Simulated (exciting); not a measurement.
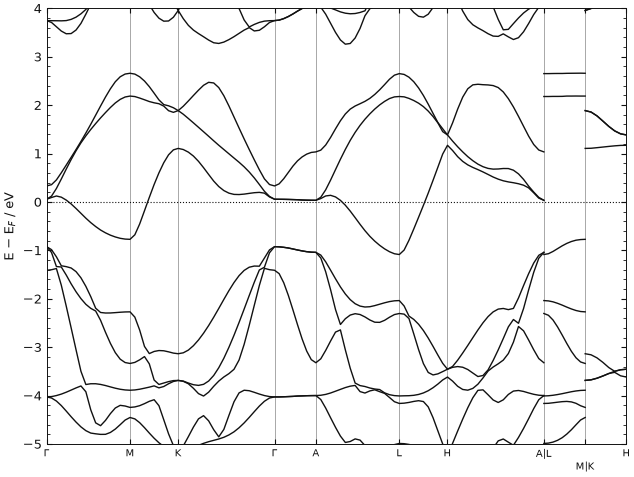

Band structure. Energies are counted from the Fermi level.

Which Bravais lattice do the labels of the path belong to?

Answer. A hexagonal (primitive) lattice: the path Γ–M–K–Γ–A–L–H–A|L–M|K–H runs through the special points of its Brillouin zone.

This input was run:

```xml
<input>
  <title>TaS2</title>
  <structure speciespath="./" tshift="false" cartesian="true">
    <crystal scale="6.4950863">
      <basevect>0.000000000000 0.999999999998 0.000000000000</basevect>
      <basevect>-0.866025403799 -0.499999999999 0.000000000000</basevect>
      <basevect>0.000000000000 0.000000000000 1.749253731345</basevect>
    </crystal>
    <species speciesfile="Ta.xml" rmt="2.3">
      <atom coord="0.000000000000 0.000000000000 0.000000000000" bfcmt="0 0 -8"/>
    </species>
    <species speciesfile="S.xml" rmt="1.9">
      <atom coord="-1.874969911701 3.247543150317 8.521165459262" bfcmt="0 0 0"/>
      <atom coord="-3.749939823964 -0.000000000325 2.840388486421" bfcmt="0 0 0"/>
    </species>
  </structure>
  <groundstate do="fromscratch" ngridk="5 5 3" rgkmax="6.5" gmaxvr="14" lmaxapw="10" lmaxmat="10" lmaxvr="8" stype="Methfessel-Paxton 2" swidth="0.00499791" nempty="28" ValenceRelativity="iora*" epsengy="1e-05" epspot="1e-05" maxscl="90" outputlevel="high">
    <libxc exchange="XC_GGA_X_RPBE" correlation="XC_GGA_C_PBE"/>
    <spin reducebf="0.5"/>
  </groundstate>
  <properties>
    <bandstructure>
      <plot1d>
        <path steps="120">
          <point coord="0 0 0" label="G"/>
          <point coord="0.5 0 0" label="M"/>
          <point coord="0.3333333333 0.3333333333 0" label="K"/>
          <point coord="0 0 0" label="G"/>
          <point coord="0 0 0.5" label="A"/>
          <point coord="0.5 0 0.5" label="L"/>
          <point coord="0.3333333333 0.3333333333 0.5" label="H"/>
          <point coord="0 0 0.5" label="A" breakafter="true"/>
          <point coord="0.5 0 0.5" label="L"/>
          <point coord="0.5 0 0" label="M" breakafter="true"/>
          <point coord="0.3333333333 0.3333333333 0" label="K"/>
          <point coord="0.3333333333 0.3333333333 0.5" label="H"/>
        </path>
      </plot1d>
    </bandstructure>
    <dos nwdos="300" winddos="-0.6 0.5" inttype="tetra" ngrdos="100" nsmdos="2" lmirep="true"/>
  </properties>
</input>
```

System: CdI2-type TaS2, space group P-3m1 (No. 164), 3 atoms in the cell, volume scaled by a factor 1.08.

Computed with exciting sodium: RPBE, all-electron LAPW+lo, shipped species files, valence relativity iora*, collinear spin, ferromagnetic start that ends with little or no moment, no spin-orbit coupling, 5×5×3 k mesh, Methfessel-Paxton smearing of 0.14 eV.

Is there a gap at the Fermi level?

Answer. A metal: 1 band crosses the Fermi level along this path.

The k mesh is coarse (spacing up to 0.42 Å⁻¹), so the values aren't converged. Spin-orbit coupling is left out, which matters for Ta. Bands are joined in order of energy, so crossings between the computed points show as kinks or gaps.

Run time: the RPBE band structure behind this (3 atoms in its input) needed 2.9 min of wall time on one thread of Arm Neoverse V1. Launch command: `OMP_NUM_THREADS=1 exciting_smp`. The host was shared with other jobs.
